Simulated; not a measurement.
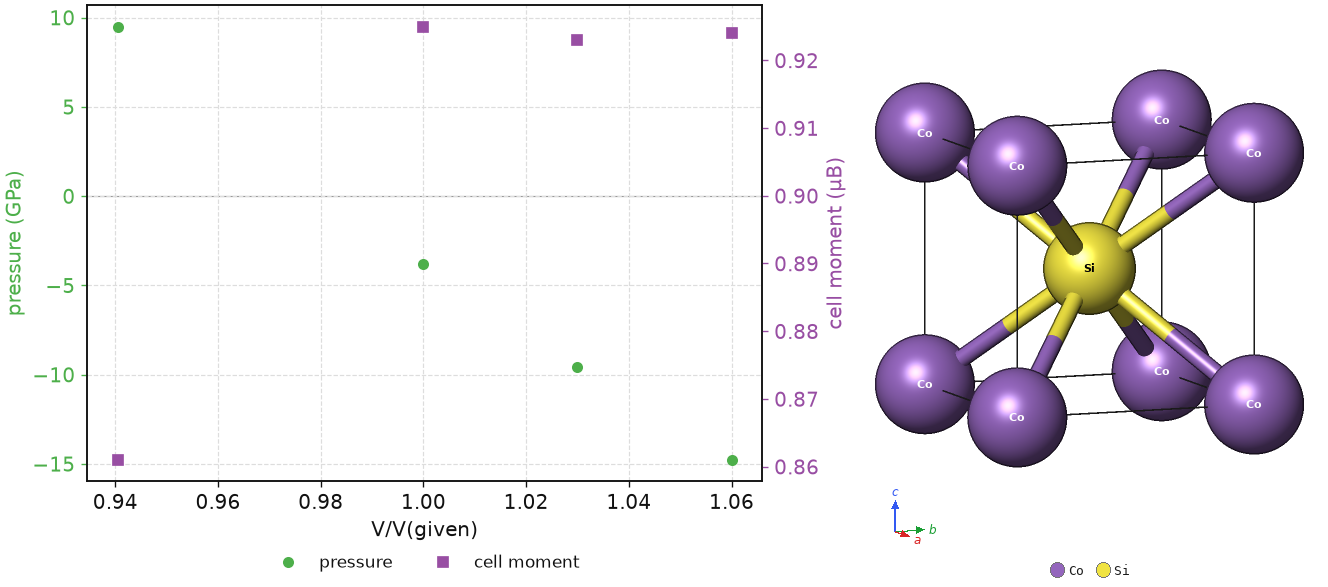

The figure shows the pressure and cell moment against V/V(given) for CoSi, space group Pm-3m (No. 221). The conventional cell is drawn beside the plot.

Cell as given: a = 2.781 Å, b = 2.781 Å, c = 2.781 Å, α = 90.00°, β = 90.00°, γ = 90.00°; 2 atoms.

Calculation: periodic Kohn-Sham DFT of a crystal at fixed atoms, scaled to the stated factor times the given cell; pressure positive in compression. Level: r2SCAN, collinear spin. The state reached is ferromagnetic.

```json
{"setting": "method", "value": "all-electron LAPW"}
{"setting": "relativity", "value": "scalar"}
{"setting": "k mesh", "value": "12×12×12"}
{"setting": "occupations", "value": "Fermi–Dirac"}
{"setting": "smearing width", "value": "0.03 eV"}
{"setting": "basis error target", "value": "0.25 (meV/atom)"}
{"setting": "nucleus", "value": "Gaussian"}
```

V(given) is 10.76 Å³/atom.

The point at V/V(given) 0.970 is left out of the plot. What does the calculation give there?

```json
{"V/V(given)": "0.970", "pressure (GPa)": "2.5", "cell moment (μB)": "0.913"}
```

Caveats: the moment on Co can depend on the start.

Timing: 5 timed runs behind this (inputs of 2 atoms) needed 68 to 81 s of wall time each (median 71 s), on one thread (processor not recorded). The program was a development build.
